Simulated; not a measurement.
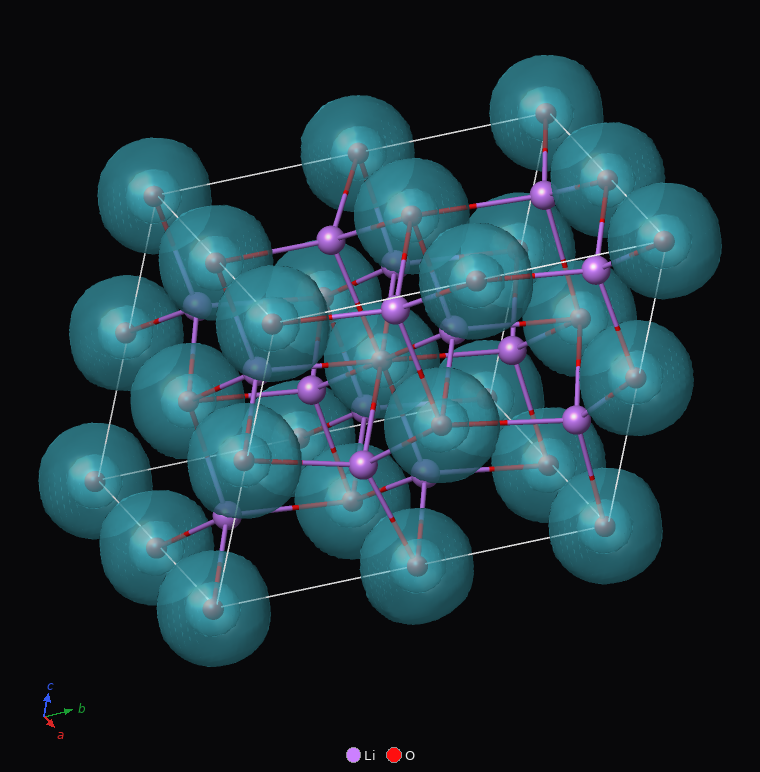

The picture shows: Li$_{15}$O$_{8}$ (cell charge −1, with a compensating background) (cell with a defect). Isosurface of the electron localisation function at 0.75 (cyan), seen slightly off an axis. Core shells and regions of very low density are left out. Sticks mark near contacts.

Level of theory: DFT PBE, scalar-relativistic, plane waves, PAW.

In a PAW calculation such maps are meaningful between the atoms, not at the nuclei.

Q: Where are the electrons localised?

A: The surface consists of eight regions wrapped around O (the valence shell of each), counted in one cell of 23 atoms. Any copies at cell faces, edges or corners count once.

Values along some short contacts:
Li–O (1.92 Å): the ELF peaks at about 0.85 in the valence shell of O, 0.6 Å from its nucleus, and falls to about 0.05 next to Li (an ionic contact with no shared pair). Li–O (1.96 Å): the ELF peaks at about 0.80 in the valence shell of O, 0.6 Å from its nucleus, and falls to about 0 next to Li; an ionic contact with no shared pair.

Cost: the PBE relaxation behind this (23 atoms in its input) needed 4.7 s of wall time on 4 threads of Arm Neoverse V1, with a peak memory of 0.51 GiB. Launch command: `dft run input.yaml --threads 4 --pin off --max-ram 10240MiB --backend cpu --events-out ev --progress --plain --runs-dir out`. The host was shared, and the program was a development build.
